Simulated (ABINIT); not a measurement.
HfN: single-point calculation

System: HfN (F-43m, 2 atoms in the cell).
Method: Kohn-Sham DFT of a periodic cell, PBEsol, PseudoDojo NC SR PBEsol v0.4.1 standard, no spin polarisation (ABINIT 10.8.3).

The structure derives from a Materials Project entry.

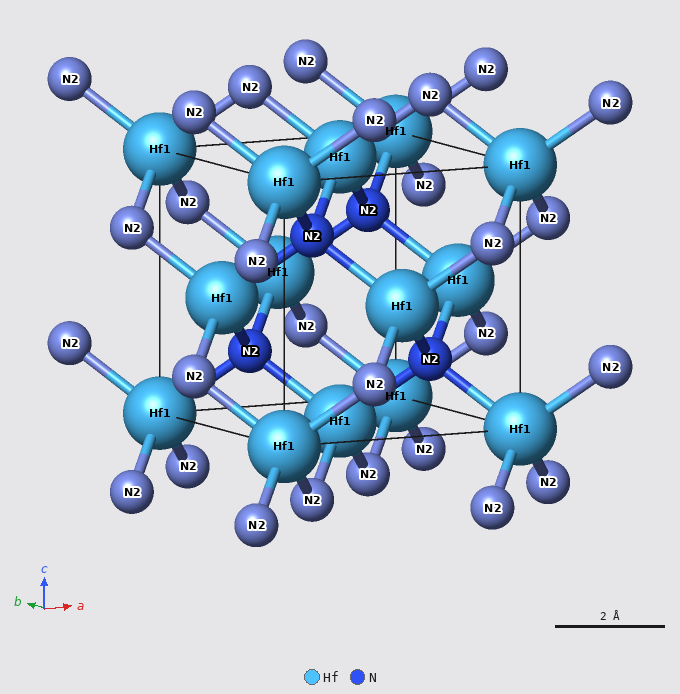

The input geometry (ball-and-stick view of the cell 4 times as large as that of the calculation, set on its symmetry axes, seen at an oblique angle; neighbours outside the cell are drawn fainter; atoms are numbered from 1 in the order of the input). An atom can appear more than once, as a periodic image.

## Input
```
# Pseudopotentials
pp_dirpath "./"
pseudos "Hf.upf, N.upf"

# Structure
acell 3*1.0 Angstrom
rprim
     0.0000000000     2.4548220000     2.4548220000
     2.4548220000     0.0000000000     2.4548220000
     2.4548220000     2.4548220000     0.0000000000
ntypat 2
znucl 72 7
natom 2
typat 1 2
xred
     0.0000000000     0.0000000000     0.0000000000
     0.2500000000     0.2500000000     0.2500000000

# Plane-wave basis
ecut 979.609905 eV

# k points
kptopt 1
ngkpt 7 7 7
nshiftk 1
shiftk 0.0 0.0 0.0

# Exchange and correlation
ixc -116133

# Bands and occupations
nband 13
occopt 3
tsmear 0.05 eV

# SCF cycle
nstep 100
tolvrs 1.0e-10

# Output
iomode 3
prtwf 0
prteig 0
prtebands 0
enunit 2
prtden 1
prtvha 1
prtvclmb 1
prtpot 1
prtelf 1
```

Hardware: 4 threads of Arm Neoverse V2, 24 GiB of memory available, shared host.

Run as:
```bash
mpirun --bind-to none -np 4 abinit run.abi > log 2>&1
```

## The program's output
```
.Version 10.8.3 of ABINIT
 Symmetries : space group F-4 3 m (#216); Bravais cF (face-center cubic)
================================================================================
 Values of the parameters that define the memory need of the present run
     intxc =       0    ionmov =       0      iscf =       7    lmnmax =       8
     lnmax =       8     mgfft =      36  mpssoang =       4    mqgrid =    3001
     natom =       2  nloc_mem =       1    nspden =       1   nspinor =       1
    nsppol =       1      nsym =      24    n1xccc =    2501    ntypat =       2
    occopt =       3   xclevel =       2
       mpw =        2082          nfft =       46656          nkpt =          20
================================================================================
================================================================================

--------------------------------------------------------------------------------
------------- Echo of variables that govern the present computation ------------
--------------------------------------------------------------------------------
 -outvars: echo values of preprocessed input variables --------
            acell      1.8897261259E+00  1.8897261259E+00  1.8897261259E+00 Bohr
              amu      1.78490000E+02  1.40067400E+01
             ecut      3.60000000E+01 Hartree
           enunit           2
              ixc     -116133
         kptrlatt        7    0    0      0    7    0      0    0    7
          kptrlen      4.59231756E+01
            natom           2
            nband          13
            ngfft          36      36      36
             nkpt          20
            nstep         100
             nsym          24
           ntypat           2
           occopt           3
        prtebands           0
           prteig           0
           prtelf           1
           prtpot           1
         prtvclmb           1
           prtvha           1
            prtwf           0
            rprim      0.0000000000E+00  2.4548220000E+00  2.4548220000E+00
                       2.4548220000E+00  0.0000000000E+00  2.4548220000E+00
                       2.4548220000E+00  2.4548220000E+00  0.0000000000E+00
          spgroup         216
           tolvrs      1.00000000E-10
           tsmear      1.83746611E-03 Hartree
            typat      1  2
           xangst      0.0000000000E+00  0.0000000000E+00  0.0000000000E+00
                       1.2274110000E+00  1.2274110000E+00  1.2274110000E+00
            xcart      0.0000000000E+00  0.0000000000E+00  0.0000000000E+00
                       2.3194706339E+00  2.3194706339E+00  2.3194706339E+00
             xred      0.0000000000E+00  0.0000000000E+00  0.0000000000E+00
                       2.5000000000E-01  2.5000000000E-01  2.5000000000E-01
            znucl       72.00000    7.00000

================================================================================

 chkinp: Checking input parameters for consistency.

================================================================================
== DATASET  1 ==================================================================

--- !DatasetInfo
iteration_state: {dtset: 1, }
dimensions: {natom: 2, nkpt: 20, mband: 13, nsppol: 1, nspinor: 1, nspden: 1, mpw: 2082, }
cutoff_energies: {ecut:  36.0, pawecutdg:  -1.0, }
electrons: {nelect:   1.70000000E+01, charge:   0.00000000E+00, occopt:   3.00000000E+00, tsmear:   1.83746611E-03, }
meta: {optdriver: 0, ionmov: 0, optcell: 0, iscf: 7, paral_kgb: 0, }
...

 Real(R)+Recip(G) space primitive vectors, cartesian coordinates (Bohr,Bohr^-1):
 R(1)=  0.0000000  4.6389413  4.6389413  G(1)= -0.1077832  0.1077832  0.1077832
 R(2)=  4.6389413  0.0000000  4.6389413  G(2)=  0.1077832 -0.1077832  0.1077832
 R(3)=  4.6389413  4.6389413  0.0000000  G(3)=  0.1077832  0.1077832 -0.1077832
 Unit cell volume ucvol=  1.9965795E+02 bohr^3
 Angles (23,13,12)=  6.00000000E+01  6.00000000E+01  6.00000000E+01 degrees

 getcut: wavevector=  0.0000  0.0000  0.0000  ngfft=  36  36  36
         ecut(hartree)=     36.000   => boxcut(ratio)=   2.03167

--- Pseudopotential description ------------------------------------------------
- pspini: atom type   1  psp file is ./Hf.upf
12 -116133 3 -1 1656                          pspcod,pspxc,lmax,lloc,mmax
     nproj     2     2     2     2

- pspini: atom type   2  psp file is ./N.upf
12 -116133 1 -1 1058                          pspcod,pspxc,lmax,lloc,mmax
     nproj     2     2     0     0

   4.63350171E+02                                ecore*ucvol(ha*bohr**3)
--------------------------------------------------------------------------------

================================================================================

--- !BeginCycle
iteration_state: {dtset: 1, }
solver: {iscf: 7, nstep: 100, nline: 4, wfoptalg: 0, }
tolerances: {tolvrs: 1.00E-10, }
...

     iter   Etot(hartree)      deltaE(h)  residm     vres2
 ETOT  1  -66.602985888716    -6.660E+01 1.023E-01 9.023E+02
 ETOT  2  -66.442060964042     1.609E-01 5.847E-02 1.547E+03
 ETOT  3  -66.830150086917    -3.881E-01 9.543E-03 6.369E+00
 ETOT  4  -66.832273846616    -2.124E-03 3.032E-03 2.847E-01
 ETOT  5  -66.832339571588    -6.572E-05 8.616E-04 3.652E-02
 ETOT  6  -66.832346605357    -7.034E-06 8.016E-04 1.561E-03
 ETOT  7  -66.832346992773    -3.874E-07 7.555E-04 8.768E-05
 ETOT  8  -66.832347018188    -2.542E-08 6.836E-04 1.840E-06
 ETOT  9  -66.832347018702    -5.142E-10 5.637E-04 2.701E-08
 ETOT 10  -66.832347018710    -8.157E-12 4.637E-04 2.163E-09
 ETOT 11  -66.832347018711    -6.963E-13 3.331E-04 9.071E-12

 At SCF step   11       vres2   =  9.07E-12 < tolvrs=  1.00E-10 =>converged.

 Compute ELF
--------------------------------------------------------------------------------

 Compute kinetic energy density

 Compute gradient of the electron density
 Electron Localization Function (ELF) [min:0;max:1]
)     Maximum=    8.8066E-01  at reduced coord.    0.9167    0.9444    0.9444
)     Minimum=    3.2914E-05  at reduced coord.    0.2500    0.2500    0.2500
   Integrated=    7.0299E+01

--------------------------------------------------------------------------------
 End of ELF section

 Cartesian components of stress tensor (hartree/bohr^3)
  sigma(1 1)=  2.01857244E-04  sigma(3 2)=  0.00000000E+00
  sigma(2 2)=  2.01857244E-04  sigma(3 1)=  0.00000000E+00
  sigma(3 3)=  2.01857244E-04  sigma(2 1)=  0.00000000E+00

--- !ResultsGS
iteration_state: {dtset: 1, }
comment   : Summary of ground state results
lattice_vectors:
- [  0.0000000,   4.6389413,   4.6389413, ]
- [  4.6389413,   0.0000000,   4.6389413, ]
- [  4.6389413,   4.6389413,   0.0000000, ]
lattice_lengths: [   6.56045,    6.56045,    6.56045, ]
lattice_angles: [ 60.000,  60.000,  60.000, ] # degrees, (23, 13, 12)
lattice_volume:   1.9965795E+02
convergence: {deltae: -6.963E-13, res2:  9.071E-12, residm:  3.331E-04, diffor: null, }
etotal    :  -6.68323470E+01
entropy   :   0.00000000E+00
fermie    :   3.67675066E-01
cartesian_stress_tensor: # hartree/bohr^3
- [  2.01857244E-04,   0.00000000E+00,   0.00000000E+00, ]
- [  0.00000000E+00,   2.01857244E-04,   0.00000000E+00, ]
- [  0.00000000E+00,   0.00000000E+00,   2.01857244E-04, ]
pressure_GPa:  -5.9388E+00
xred      :
- [  0.0000E+00,   0.0000E+00,   0.0000E+00, Hf]
- [  2.5000E-01,   2.5000E-01,   2.5000E-01,  N]
cartesian_forces: # hartree/bohr
- [ -1.45110978E-29,  -1.45110978E-29,   4.35332935E-29, ]
- [  1.45110978E-29,   1.45110978E-29,  -4.35332935E-29, ]
force_length_stats: {min:   4.81278668E-29, max:   4.81278668E-29, mean:   4.81278668E-29, }
...

 Integrated electronic density in atomic spheres:
 ------------------------------------------------
 Atom  Sphere_radius  Integrated_density
    1        2.00000          8.42291616
    2        2.00000          5.22102350
================================================================================

 ----iterations are completed or convergence reached----

 Mean square residual over all n,k,spin=   18.254E-07; max=  33.312E-05
 reduced coordinates (array xred) for    2 atoms
       0.000000000000      0.000000000000      0.000000000000
       0.250000000000      0.250000000000      0.250000000000
 rms dE/dt=  4.2574E-28; max dE/dt=  5.3853E-28; dE/dt below (all hartree)
    1       0.000000000000      0.000000000000     -0.000000000000
    2       0.000000000000      0.000000000000     -0.000000000000

 cartesian coordinates (angstrom) at end:
    1      0.00000000000000     0.00000000000000     0.00000000000000
    2      1.22741100000000     1.22741100000000     1.22741100000000

 cartesian forces (hartree/bohr) at end:
    1     -0.00000000000000    -0.00000000000000     0.00000000000000
    2      0.00000000000000     0.00000000000000    -0.00000000000000
 frms,max,avg= 2.7786637E-29 4.3533293E-29   0.000E+00  0.000E+00  0.000E+00 h/b

 cartesian forces (eV/Angstrom) at end:
    1     -0.00000000000000    -0.00000000000000     0.00000000000000
    2      0.00000000000000     0.00000000000000    -0.00000000000000
 frms,max,avg= 1.4288463E-27 2.2385720E-27   0.000E+00  0.000E+00  0.000E+00 e/A
 length scales=  1.889726125908  1.889726125908  1.889726125908 bohr
              =  1.000000000000  1.000000000000  1.000000000000 angstroms
 Fermi (or HOMO) energy (hartree) =   0.36768   Average Vxc (hartree)=  -0.43258
 Eigenvalues (hartree) for nkpt=  20  k points:
 kpt#   1, nband= 13, wtk=  0.00292, kpt=  0.0000  0.0000  0.0000 (reduced coord)
  -1.92944   -0.77391   -0.77391   -0.77391   -0.22450    0.16557    0.16557    0.16557
   0.34033    0.44831    0.44831    0.60862    0.60862
      occupation numbers for kpt#   1
   2.00000    2.00000    2.00000    2.00000    2.00000    2.00000    2.00000    2.00000
   2.00000    0.00000    0.00000    0.00000    0.00000
 prteigrs : prtvol=0 or 1, do not print more k-points.

 Fermi (or HOMO) energy (eV) =  10.00495   Average Vxc (eV)= -11.77115
 Eigenvalues (   eV  ) for nkpt=  20  k points:
 kpt#   1, nband= 13, wtk=  0.00292, kpt=  0.0000  0.0000  0.0000 (reduced coord)
 -52.50272  -21.05912  -21.05912  -21.05912   -6.10885    4.50526    4.50526    4.50526
   9.26085   12.19920   12.19920   16.56153   16.56153
 prteigrs : prtvol=0 or 1, do not print more k-points.

--- !EnergyTerms
iteration_state     : {dtset: 1, }
comment             : Components of total free energy in Hartree
kinetic             :  2.14860845573032E+01
hartree             :  1.00344896222271E+01
xc                  : -1.71924738742222E+01
Ewald energy        : -4.69435781050377E+01
psp_core            :  2.32071981172991E+00
local_psp           : -3.81783443498997E+01
non_local_psp       :  1.64092877755396E+00
internal            : -6.68321735603454E+01
'-kT*entropy'       : -1.73458365581720E-04
total_energy        : -6.68323470187110E+01
total_energy_eV     : -1.81860080845158E+03
band_energy         : -7.49917573621887E+00
...

 Cartesian components of stress tensor (hartree/bohr^3)
  sigma(1 1)=  2.01857244E-04  sigma(3 2)=  0.00000000E+00
  sigma(2 2)=  2.01857244E-04  sigma(3 1)=  0.00000000E+00
  sigma(3 3)=  2.01857244E-04  sigma(2 1)=  0.00000000E+00

-Cartesian components of stress tensor (GPa)         [Pressure= -5.9388E+00 GPa]
- sigma(1 1)=  5.93884517E+00  sigma(3 2)=  0.00000000E+00
- sigma(2 2)=  5.93884517E+00  sigma(3 1)=  0.00000000E+00
- sigma(3 3)=  5.93884517E+00  sigma(2 1)=  0.00000000E+00

== END DATASET(S) ==============================================================
================================================================================

 -outvars: echo values of variables after computation  --------
            acell      1.8897261259E+00  1.8897261259E+00  1.8897261259E+00 Bohr
           etotal     -6.6832347019E+01
            fcart     -1.4511097833E-29 -1.4511097833E-29  4.3533293499E-29
                       1.4511097833E-29  1.4511097833E-29 -4.3533293499E-29
            rprim      0.0000000000E+00  2.4548220000E+00  2.4548220000E+00
                       2.4548220000E+00  0.0000000000E+00  2.4548220000E+00
                       2.4548220000E+00  2.4548220000E+00  0.0000000000E+00
           strten      2.0185724439E-04  2.0185724439E-04  2.0185724439E-04
                       0.0000000000E+00  0.0000000000E+00  0.0000000000E+00
           xangst      0.0000000000E+00  0.0000000000E+00  0.0000000000E+00
                       1.2274110000E+00  1.2274110000E+00  1.2274110000E+00
             xred      0.0000000000E+00  0.0000000000E+00  0.0000000000E+00
                       2.5000000000E-01  2.5000000000E-01  2.5000000000E-01
 Calculation completed.
```

## Key numbers

| quantity | value |
| --- | --- |
| outcome | converged |
| space group (tolerance 0.01 Å) | F-43m (216) |
| electrons treated | 17 |
| free energy | −1818.6008 eV |
| Fermi energy | 10.005 eV |
| gap on the k-point mesh | none (metallic) |
| pressure | −5.94 GPa |
| largest force (length of the vector) | under 0.001 eV/Å |
| wall time | 6.1 s (CPU time 24 s) |
| peak memory | 0.24 GiB |

## Notes

Points of doubt noted for this run: cutoff too low for stress. Spin–orbit coupling is left out, which matters for Hf. The cell holds an odd number of electrons but the run has no spin polarisation. The cell is under a tension of 5.9 GPa at this level, so it is not at its volume of zero pressure.
